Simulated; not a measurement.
```
Cs
1.0
     5.50015    0.00000    0.00000
     0.00000    5.50015    0.00000
     0.00000    0.00000    8.19448
Cs
2
Direct
  0.00000 0.00000 0.00000
  0.50000 0.50000 0.50000
```

Space group I4/mmm. This isn't the usual form at ambient conditions. The cell comes from a database of computed structures, not from a measurement.

Level of theory: DFT PBE, scalar-relativistic, plane waves, PAW.

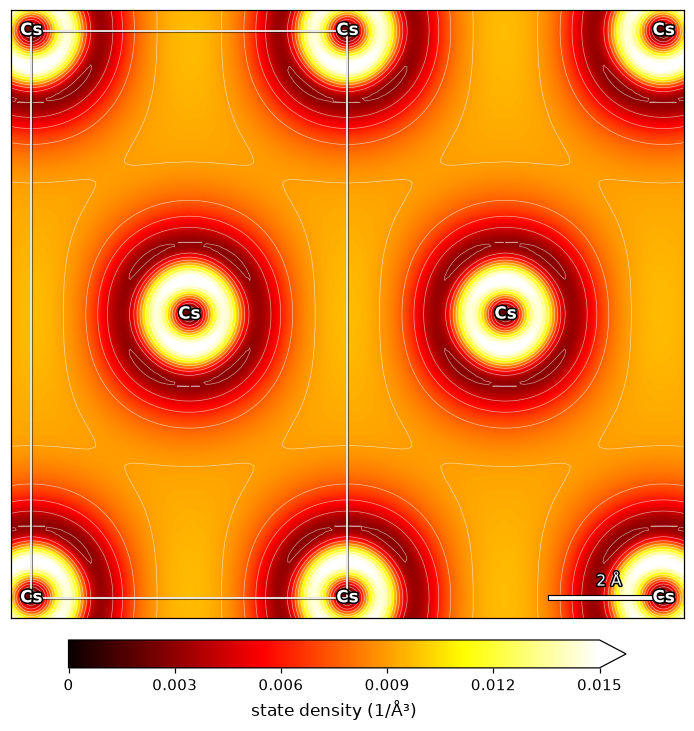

Cs. Density of the Kohn–Sham states from −0.25 to +0.25 eV about the Fermi level (the states at the Fermi level), scaled to one electron a cell: a map on the (101) plane of the conventional cell.

The plotted fields are those of the smooth pseudo-waves, so they aren't physical inside the PAW spheres.

**What is the character of these states?**

Löwdin projections on the PAW files' atomic orbitals give Cs 6s (over 95 %).

Time and hardware: of two timed runs behind this, the shorter needed 9.1 s of wall time and the longer 15 s, on one thread of Arm Neoverse N1. The hosts were shared with other jobs. The program was a development build.
